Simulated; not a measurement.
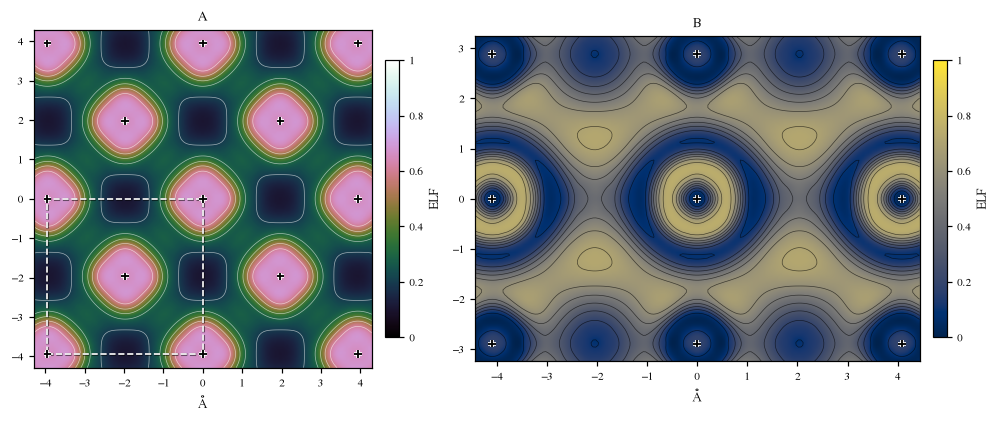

The electron localisation function of 2 systems, each on a plane through atoms (crosses mark nuclei in the plane).

Computed with DFT r2SCAN, scalar-relativistic, plane waves, PAW.

System 1: Pt, the (010) plane of the conventional cell. Space group Fm-3m.

```
Pt
1.0
     3.94022    0.00000    0.00000
     0.00000    3.94022    0.00000
     0.00000    0.00000    3.94022
Pt
4
Direct
  0.00000 0.00000 0.00000
  0.50000 0.50000 0.00000
  0.50000 0.00000 0.50000
  0.00000 0.50000 0.50000
```

System 2: ScAl3, the (101) plane of the conventional cell. Space group Pm-3m; a cell that goes back to a database of computed crystals (as listed there, or changed since), not necessarily the ambient phase.

```
CELL_PARAMETERS angstrom
4.08554 0.00000 0.00000
0.00000 4.08554 0.00000
0.00000 0.00000 4.08554
ATOMIC_POSITIONS crystal
Sc 0.00000 0.00000 0.00000
Al 0.00000 0.50000 0.50000
Al 0.50000 0.50000 0.00000
Al 0.50000 0.00000 0.50000
```

Q: Match each panel to its system.

A: Panel A is system 1, Pt: the plane holds Pt. Pt–Pt (2.79 Å): the ELF is about 0.30 at the midpoint (no shared electron pair shows on this line). Panel B is system 2, ScAl3: the plane holds Sc and Al. Sc–Al (2.89 Å): the ELF peaks at about 0.60 in the valence shell of Al, 1.1 Å from its nucleus, and is about 0.30 at the midpoint.

Wall times: r2SCAN single point (4 atoms), 7.3 s on one thread of AMD EPYC 7R43 (Zen 3); r2SCAN cell relaxation, 14 s on 2 threads of Intel Xeon Platinum 8488C (Sapphire Rapids). Launch command of the longer: `dft run input.yaml --threads 2 --pin off --max-ram 5120MiB --backend cpu --events-out ev --progress --plain --runs-dir out`. The times give a sense of scale, and aren't a controlled comparison. The hosts were shared, and the program was a development build.
